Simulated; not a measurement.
**Single-point calculation, with input and output: B$_{9}$HN$_{9}$O (part 1 of 2)**

The run: single-point calculation of B$_{9}$HN$_{9}$O (slab, 40 atoms in the cell). Method and program: DFT PBE+D3(BJ), scalar-relativistic, plane waves, PAW, no spin polarisation.

The structure derives from an entry of the Crystallography Open Database. It belongs to a series of runs on one base structure; here: the whole at its places in the relaxed adsorbed structure.

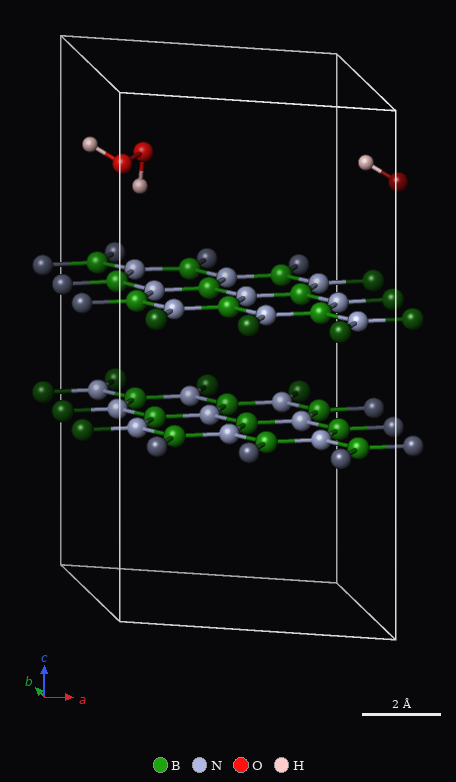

Figure 1. The input geometry (ball-and-stick view of the cell of the calculation, with the vacuum cut short, seen slightly off an axis; neighbours outside the cell are drawn fainter).

Input file:
```yaml
crystal:
  lattice:
    - [7.5193142762, 0.0, 0.0]
    - [-3.7596571381, 6.5119171822, 0.0]
    - [0.0, 0.0, 22.9899240696]
  atoms:
    - { symbol: B, position: [0.2222222222, 0.1111111111, 0.3479785308] }
    - { symbol: B, position: [0.2222222222, 0.4444444444, 0.3479785308] }
    - { symbol: B, position: [0.2222222222, 0.7777777778, 0.3479785308] }
    - { symbol: B, position: [0.5555555556, 0.1111111111, 0.3479785308] }
    - { symbol: B, position: [0.5555555556, 0.4444444444, 0.3479785308] }
    - { symbol: B, position: [0.5555555556, 0.7777777778, 0.3479785308] }
    - { symbol: B, position: [0.8888888889, 0.1111111111, 0.3479785308] }
    - { symbol: B, position: [0.8888888889, 0.4444444444, 0.3479785308] }
    - { symbol: B, position: [0.8888888889, 0.7777777778, 0.3479785308] }
    - { symbol: "N", position: [0.1111111111, 0.2222222222, 0.3479785308] }
    - { symbol: "N", position: [0.1111111111, 0.5555555556, 0.3479785308] }
    - { symbol: "N", position: [0.1111111111, 0.8888888889, 0.3479785308] }
    - { symbol: "N", position: [0.4444444444, 0.2222222222, 0.3479785308] }
    - { symbol: "N", position: [0.4444444444, 0.5555555556, 0.3479785308] }
    - { symbol: "N", position: [0.4444444444, 0.8888888889, 0.3479785308] }
    - { symbol: "N", position: [0.7777777778, 0.2222222222, 0.3479785308] }
    - { symbol: "N", position: [0.7777777778, 0.5555555556, 0.3479785308] }
    - { symbol: "N", position: [0.7777777778, 0.8888888889, 0.3479785308] }
    - { symbol: B, position: [0.1097041023, 0.2242084655, 0.4935533559] }
    - { symbol: B, position: [0.1093050255, 0.5563422819, 0.4944241612] }
    - { symbol: B, position: [0.1093115832, 0.8910286238, 0.4940755118] }
    - { symbol: B, position: [0.4430947511, 0.2241256054, 0.4936695347] }
    - { symbol: B, position: [0.4428876734, 0.5572081388, 0.4935185098] }
    - { symbol: B, position: [0.4439036423, 0.890948207, 0.4939219617] }
    - { symbol: B, position: [0.7765823924, 0.2240729213, 0.4935272567] }
    - { symbol: B, position: [0.7763187111, 0.5571728858, 0.4935803471] }
    - { symbol: B, position: [0.7764158756, 0.8908011851, 0.4935565052] }
    - { symbol: "N", position: [0.2208174273, 0.1128967631, 0.4937280174] }
    - { symbol: "N", position: [0.2208734793, 0.4461894809, 0.4931709009] }
    - { symbol: "N", position: [0.2208877685, 0.7796425979, 0.4957831753] }
    - { symbol: "N", position: [0.5541831187, 0.1128721077, 0.493694775] }
    - { symbol: "N", position: [0.5541540916, 0.4462012741, 0.4935963674] }
    - { symbol: "N", position: [0.5542278803, 0.7795492962, 0.4933815534] }
    - { symbol: "N", position: [0.8875212836, 0.1129056702, 0.4935957044] }
    - { symbol: "N", position: [0.8873773363, 0.44614194, 0.4934349763] }
    - { symbol: "N", position: [0.887474177, 0.7795376224, 0.493719567] }
    - { symbol: O, position: [0.1267668875, -0.4509286353, 0.6301870494] }
    - { symbol: O, position: [0.2505094502, -0.2265875759, 0.6318448754] }
    - { symbol: H, position: [0.0051279011, -0.4716990762, 0.6512685109] }
    - { symbol: H, position: [0.2445399801, -0.1968500925, 0.5905329512] }
basis:
  ecutwfc: 420
kpoints:
  mp_grid: { grid: [3, 3, 1] }
hamiltonian:
  xc: pbe
  dispersion: d3bj
scf:
  occupations: { method: gaussian, width: 0.05 }
output:
  forces: true
  eigenvalues: true
  write_density: true
  volumetric_format: npy
efield:
  axis: 3
  dipole_correction: true
  ramp_width: 0.04
```

Hardware: 4 threads of Arm Neoverse V2, 24 GiB of memory available, shared host.

Run as:
```bash
dft run input.yaml --threads 4 --pin off --max-ram 10240MiB --backend cpu --events-out ev --progress --plain --runs-dir out
```

Log:
```
Engine: dft, aarch64-unknown-linux-gnu
Pseudopotentials: kind: paw
Pseudopotential: B, paw, valence charge 3, recommended cutoff 420 eV (normal), B.paw
Pseudopotential: N, paw, valence charge 5, recommended cutoff 420 eV (normal), N.paw
Pseudopotential: O, paw, valence charge 6, recommended cutoff 420 eV (normal), O.paw
Pseudopotential: H, paw, valence charge 1, recommended cutoff 420 eV (normal), H.paw
Functional definition: PBE
  parameter kappa = 0.804
  parameter beta = 0.06672455060314922
  exchange = pbe_x(kappa = kappa, mu = beta*pi^2/3)
  correlation = pbe_c(beta = beta)
Crystal: 40 atoms, lattice volume = 1125.705 Å³
Basis set: ecut = 420 eV, 22037 PW (Γ), exchange–correlation on 108×108×320 points (8 copies of the dense FFT grid, shifted against one another)
Bands: 119, of which v1, the nominal top of the filled ones, is band 79 counted from 1 (78 counted from 0)
Symmetry: 1 space group operations
Space group: P1 (ITA 1), of the structure as read, at distance tolerance 1.0e-4 Å
k-points: 5 of 9 (time reversal used)
Non-local potential: B, projectors of the file, l = 0: 2, l = 1: 2, l = 2: 1
Non-local potential: N, projectors of the file, l = 0: 2, l = 1: 2, l = 2: 1
Non-local potential: O, projectors of the file, l = 0: 2, l = 1: 2, l = 2: 1
Non-local potential: H, projectors of the file, l = 0: 2, l = 1: 1
PAW form: soft (Blöchl's): semilocal exchange-correlation on the pseudo side does not see the compensation charge
PAW one-centre angular grid: B, 110 points (default); XC on 64 Gauss nodes
PAW one-centre angular grid: N, 110 points (default); XC on 64 Gauss nodes
PAW one-centre angular grid: O, 110 points (default); XC on 64 Gauss nodes
PAW one-centre angular grid: H, 110 points (default); XC on 64 Gauss nodes
Initial density: superposition of atomic densities (neutral atoms: chi_scale 0, normalization atom), corrected by the library's trained network
Initial wavefunctions: pseudopotential atomic-orbital guess
Functional: x = pbe(κ = 0.804, μ = 0.2195149727645171), c = pbe(β = 0.06672455060314922)
SCF iter   1: F=—  HF=-10930.719684 eV  |F-HF|=—  |Δ(HF+E_count)|=         —  Δρ=2.38e-3  dr2=7.14e-2  ethr=1.77e-3  p=-0.131 e·Å  D=-2.11e-2 V/Å  ΔV_dip=0.48 eV  dr2_dipole=7.90e-4  V_vac-E_F(+/−)=3.98/3.49 eV  ⟨swp⟩=12.0  Hψ=4017  notcnv=0  defer=111
efield: sawtooth ramp at fractional position 0.9796 (placed from the atoms, in the widest stretch of the axis that holds none; the zero of the levels goes with the place), width 0.0400; the density the first Hamiltonian is built on has a dipole p = -0.131 e·Å; the dipole correction subtracts the counter field D = -2.11e-2 V/Å, which shifts the + side's vacuum level by +0.48 eV against the − side's; the planar-averaged density in the ramp window peaks in size at 8.3e-5 e/Å³
preconditioner: auto → Resta (q_TF=auto, 1.967 Å⁻¹)  ε∞=1.9  [insulator: Δε(μ)=4.184 eV  Ē_g=14.502 eV  σ=0.050 eV  W_gap=1.00  n_scr=152 (ndim 8)  ℏωp=13.9 eV  f_vac=0.657  D(μ)=0.00/eV (n_scr^D=0)  ε∞_Penn≈1.9  vacuum switching on, ρ_ref=1.5e-2 e/Å³]
SCF iter   2: F=—  HF=-10930.708523 eV  |F-HF|=—  |Δ(HF+E_count)|=   1.12e-2  Δρ=1.20e-3  dr2=9.06e-3  ethr=4.52e-5  p=-0.159 e·Å  D=-2.56e-2 V/Å  ΔV_dip=0.59 eV  dr2_dipole=4.14e-5  V_vac-E_F(+/−)=4.07/3.48 eV  ⟨swp⟩=2.0  Hψ=1094  notcnv=0  defer=154
SCF iter   3: F=—  HF=-10930.709784 eV  |F-HF|=—  |Δ(HF+E_count)|=   1.26e-3  Δρ=5.44e-4  dr2=2.46e-3  ethr=5.74e-6  p=-0.164 e·Å  D=-2.64e-2 V/Å  ΔV_dip=0.61 eV  dr2_dipole=2.84e-5  V_vac-E_F(+/−)=4.14/3.53 eV  ⟨swp⟩=2.0  Hψ=830  notcnv=0  defer=154
SCF iter   4: F=—  HF=-10930.710384 eV  |F-HF|=—  |Δ(HF+E_count)|=   5.99e-4  Δρ=3.10e-4  dr2=8.66e-4  ethr=1.55e-6  p=-0.171 e·Å  D=-2.74e-2 V/Å  ΔV_dip=0.63 eV  dr2_dipole=1.14e-6  V_vac-E_F(+/−)=4.19/3.56 eV  ⟨swp⟩=2.2  Hψ=827  notcnv=0  defer=154
SCF iter   5: F=—  HF=-10930.710310 eV  |F-HF|=—  |Δ(HF+E_count)|=   7.39e-5  Δρ=5.29e-5  dr2=1.92e-5  ethr=5.48e-7  p=-0.172 e·Å  D=-2.77e-2 V/Å  ΔV_dip=0.64 eV  dr2_dipole=1.52e-7  V_vac-E_F(+/−)=4.20/3.57 eV  ⟨swp⟩=2.0  Hψ=813  notcnv=0  defer=154
SCF iter   6: F=—  HF=-10930.710050 eV  |F-HF|=—  |Δ(HF+E_count)|=   2.60e-4  Δρ=1.69e-5  dr2=1.86e-6  ethr=1.22e-8  p=-0.173 e·Å  D=-2.77e-2 V/Å  ΔV_dip=0.64 eV  dr2_dipole=8.95e-9  V_vac-E_F(+/−)=4.21/3.57 eV  ⟨swp⟩=2.0  Hψ=990  notcnv=0  defer=174
SCF iter   7: F=—  HF=-10930.710052 eV  |F-HF|=—  |Δ(HF+E_count)|=   1.62e-6  Δρ=5.64e-6  dr2=3.08e-7  ethr=1.18e-9  p=-0.173 e·Å  D=-2.78e-2 V/Å  ΔV_dip=0.64 eV  dr2_dipole=7.97e-10  V_vac-E_F(+/−)=4.21/3.57 eV  ⟨swp⟩=2.2  Hψ=798  notcnv=0  defer=174
SCF iter   8: F=-10930.710052 eV  HF=-10930.710052 eV  |F-HF|=8.03e-8  |Δ(HF+E_count)|=   2.19e-7  Δρ=1.34e-6  dr2=1.37e-8  ethr=6.33e-11  p=-0.173 e·Å  D=-2.78e-2 V/Å  ΔV_dip=0.64 eV  dr2_dipole=5.61e-12  V_vac-E_F(+/−)=4.21/3.57 eV  ⟨swp⟩=23.6  Hψ=4751  notcnv=0
SCF 1 converged in 8 iterations: F = -10930.710052 eV  dr2 = 1.37e-8
  greatest PAW one-centre occupation: 0.872 electrons in one spin orbital (limit 2), on the O atom at site 37 (counted from 0), in its partial waves of l = 0
```

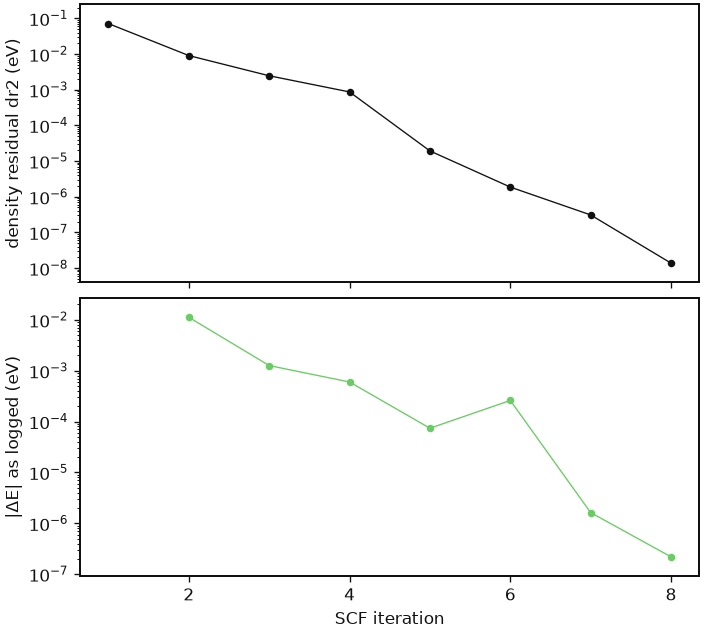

Figure 2. Convergence of the self-consistent field: density residual dr2 and size of the energy change against the SCF iteration. The residual falls at every step.

```
SCF converged after 8 iterations
Free energy (F): -10930.710052 eV
Harris-Foulkes:  -10930.710052 eV  (|F-HF|=8.03e-8)
Internal energy: -10930.710052 eV  (E = F + TS)
E sigma→0 (E₀):  -10930.710052 eV
Fermi energy:    -0.575625 eV
Dipole field:    D = -0.027789 V/Å  (p = -0.172874 e·Å, saw-weighted, corrected)
Work function:   Φ+ = 4.2060 eV   Φ− = 3.5672 eV
Levels:          The Fermi level and band energies are counted from a zero that moves with the ramp; work functions are not
--- Per-component energies (eV) ---
  E_band       = -1587.477494
  E_kinetic    = 3671.234585
  E_local      = -90752.093423  (includes V_loc(G=0)·N_el)
  E_nonlocal   = 1140.083682
  E_hartree    = 43553.594087
  E_xc         = -1821.393180
  E_vxc        = -2265.241508  (∫ρ·V_xc dr)
  E_paw        = -4038.779208  (= ΣΔE_a)
  E_vpaw       = -482.580793  (= ΣTr[D̂ρ^β])
  E_aug_tail   = 0.004070  (compensation charges beyond the density's cutoff)
  E_efield     = 0.002402  (sawtooth field / dipole correction)
  E_vefield    = -6.077146  (∫n·V_field dr)
  E_ewald      = 37320.624726
  E_disp       = -3.987793  (pairwise vdW)
  E_smearing   = -0.000000  (= −TS)
  E_closure    = -0.000000  (closes the sum)
  Σ components = -10930.710052   (vs F -10930.710052, Δ=0.00e0)
```

Timing: the PBE+D3(BJ) single point behind this (40 atoms in its input) took 31 s of wall time on 4 threads of Arm Neoverse V2. The machine was shared with other jobs. The program was a development build.
